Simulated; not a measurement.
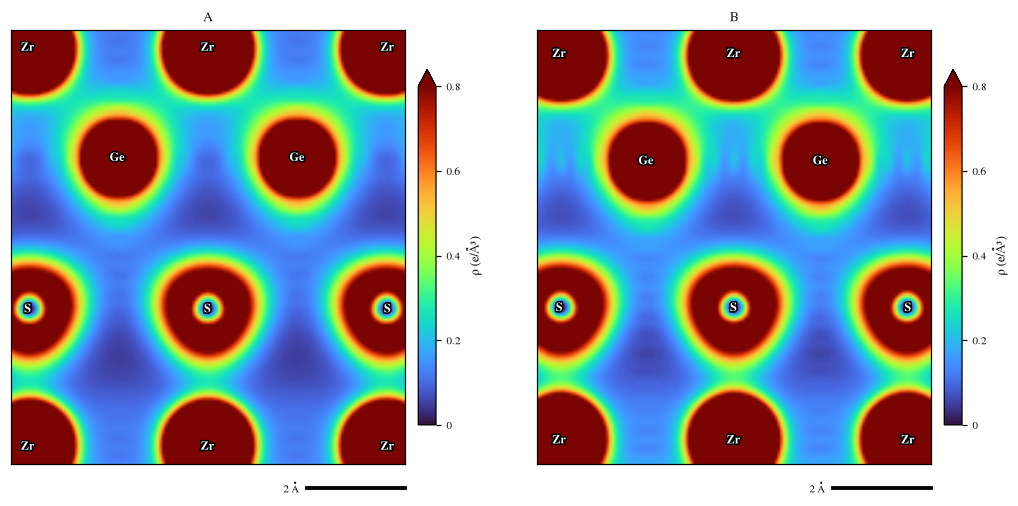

ZrGeS. The valence electron density of two cells that differ in size, on the (100) plane of each (indices in the axes of the calculation cell), at one length scale and on one colour scale: A has 18.0 Å³ an atom and B 16.3.

Method: DFT PBE, scalar-relativistic, plane waves, PAW.

In a PAW calculation such maps are meaningful between the atoms, not at the nuclei.

**What does the compression do to the bonding and the properties?**

From the larger cell to the smaller, one Zr–S contact goes from 2.79 to 2.69 Å, and the density at its midpoint from 0.29 to 0.34 e/Å³; Zr–Ge goes from 2.88 to 2.80 Å, and the density at its midpoint from 0.27 to 0.3 e/Å³; the pressure goes from 0.0 to 14 GPa.

Time and hardware: of two timed runs behind this, the shorter needed 32 s of wall time and the longer 89 s, on 1 to 2 threads of Arm Neoverse V2 or Intel Xeon Platinum 8559C (Emerald Rapids). Shared hosts; development build.
